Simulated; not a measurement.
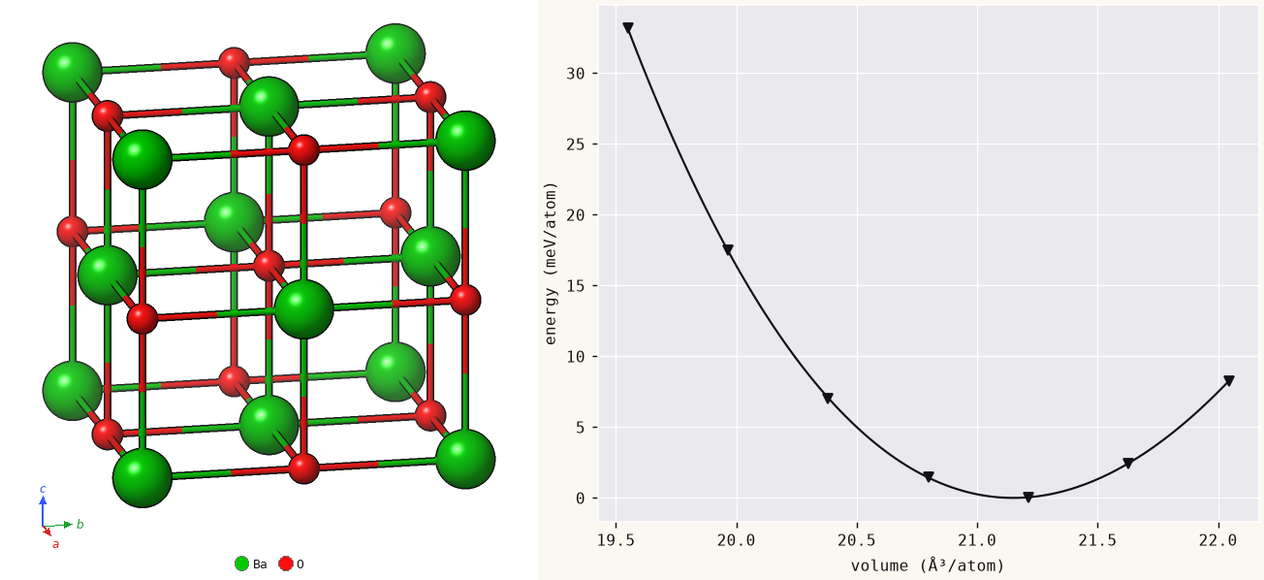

The picture above shows the energy against volume for BaO, space group Fm-3m (No. 225). The conventional cell is drawn beside the plot.

Structure:
```
CELL_PARAMETERS angstrom
0.00000 2.75000 2.75000
2.75000 0.00000 2.75000
2.75000 2.75000 0.00000
ATOMIC_POSITIONS crystal
Ba 0.00000 0.00000 0.00000
O 0.50000 0.50000 0.50000
```

How it was computed, with an electronic-structure code: plane-wave DFT, no spin polarisation; energies at scaled volumes of the given cell, shape and fractions fixed, counted from the fit's minimum, third-order Birch-Murnaghan fit. Level: PBE0.

k mesh 6×6×6; occupations Fermi–Dirac; smearing width 0.05 eV; potentials built-in PAW; wave cutoff 420 eV; density cutoff 1680 eV.

This calculation gives: equilibrium volume 21.15 Å³/atom and bulk modulus 75.6 GPa.

Now Ba is replaced by Cd on all its sites, which gives CdO in the same structure. How do these quantities change?

The equilibrium volume falls from 21.15 to 13.02 Å³/atom (−38 %) and the bulk modulus rises from 75.6 to 147.4 GPa (+95 %).

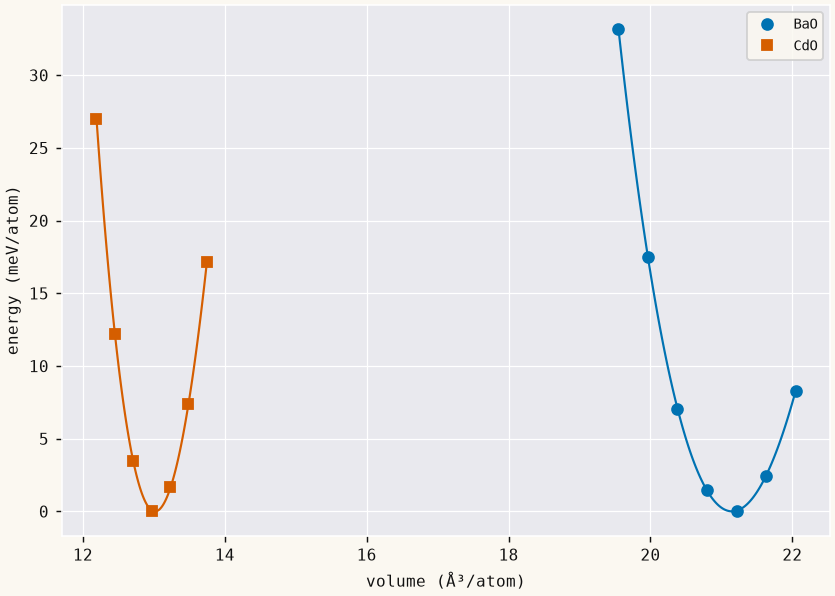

The two results together.

V0 and the bulk modulus come from third-order Birch–Murnaghan fits.

Run times: of two timed runs behind this (PBE0 equation of state; inputs of 2 atoms), the shorter took 57 s of wall time and the longer 2.2 min, on 2 threads of AMD EPYC 7R13 (Zen 3). The hosts were shared, so the times are rough. The program was a development build.
